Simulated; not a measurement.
ZrS$_{2}$

Input

```
crystal:
  lattice:
    - [1.724591414, -3.1994204584, 6.116710486]
    - [1.639127485, -3.1813936476, -6.0796513008]
    - [3.6717142382, 6.558635298, 0.017226484]
  atoms:
    - { symbol: Zr, position: [0.4969742244, 0.4888343557, 0.0008303161] }
    - { symbol: Zr, position: [0.0162422886, 1.0037855849, -0.0046776564] }
    - { symbol: Zr, position: [0.5030752753, 0.5037808481, 0.5078366729] }
    - { symbol: Zr, position: [0.0098870952, 1.0080703445, 0.5008443882] }
    - { symbol: S, position: [0.4568532655, 0.1932676541, 0.1706619487] }
    - { symbol: S, position: [0.9634256941, 0.7170201557, 0.1760529195] }
    - { symbol: S, position: [0.4525086175, 0.2032562435, 0.664382383] }
    - { symbol: S, position: [0.9626758932, 0.7098947683, 0.6706624801] }
    - { symbol: S, position: [0.0465830732, 0.2854532275, 0.3362638397] }
    - { symbol: S, position: [0.5297641664, 0.798002262, 0.3305757064] }
    - { symbol: S, position: [0.0401924664, 0.3106460964, 0.8328786661] }
    - { symbol: S, position: [0.5218179404, 0.7779884592, 0.8136883359] }
basis:
  ecutwfc: 420
kpoints:
  mp_grid: { grid: [6, 6, 6] }
hamiltonian:
  xc: pbe
  dispersion: d3bj
scf:
  occupations: { method: gaussian, width: 0.05 }
output:
  forces: true
  stress: true
  eigenvalues: true
  write_density: true
  write_potential: true
  elf: true
  volumetric_format: npy
```

Run with:

```sh
dft run input.yaml --threads 2 --pin off --max-ram 5120MiB --backend cpu --events-out ev --progress --plain --runs-dir out
```

Below, planes, directions and counts refer to the conventional cell (a = 7.04 Å, b = 7.05 Å, c = 7.12 Å, α = 118.80°, β = 103.74°, γ = 102.37°).

Space group P1; changed on purpose from its base cell (all atoms moved at random (sigma 0.06 A a component), cell strained at random (sigma 0.05)); not relaxed (largest force 1.7 eV/Å); computed pressure about −4 GPa in this cell.

These are results of DFT PBE+D3(BJ), scalar-relativistic, plane waves, PAW, not measurements.

Question: Predict the valence pseudo-density and electron localisation function between the atoms.

Answer: Zr–S (2.46 Å): ρ at the midpoint is about 0.53 e/Å³; the ELF peaks at about 0.85 in the valence shell of S, 0.8 Å from its nucleus, and is about 0.40 at the midpoint.
Zr–S (2.51 Å): the density is about 0.49 e/Å³ at the midpoint; the ELF peaks at about 0.85 in the valence shell of S, 0.8 Å from its nucleus, and is about 0.40 at the midpoint.
Zr–S (2.56 Å): the density is about 0.44 e/Å³ at the midpoint; the ELF peaks at about 0.85 in the valence shell of S, 0.8 Å from its nucleus, and is about 0.40 at the midpoint.
Zr–S (2.66 Å): the density is about 0.37 e/Å³ at the midpoint; the ELF peaks at about 0.85 in the valence shell of S, 0.8 Å from its nucleus, and is about 0.35 at the midpoint.

Question: Does the calculation give a band gap?

Answer: It is gapped, with a Kohn–Sham gap of 0.38 eV at the computed k-points, an upper bound to the gap of this method.

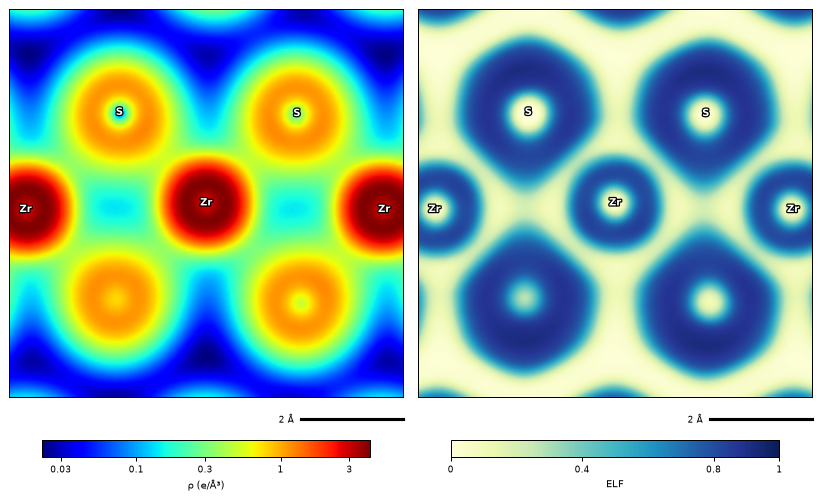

Computed valence pseudo-density and electron localisation function on the (010) plane of the conventional cell, in this order. Atoms just off the plane (S, 0.3 Å away) can leave unmarked features too.

The PBE+D3(BJ) single point behind this (12 atoms in its input) took 2.2 min of wall time on 2 threads of AMD EPYC 7R43 (Zen 3), with a peak memory of 1.4 GiB. The host was shared, and the program was a development build.
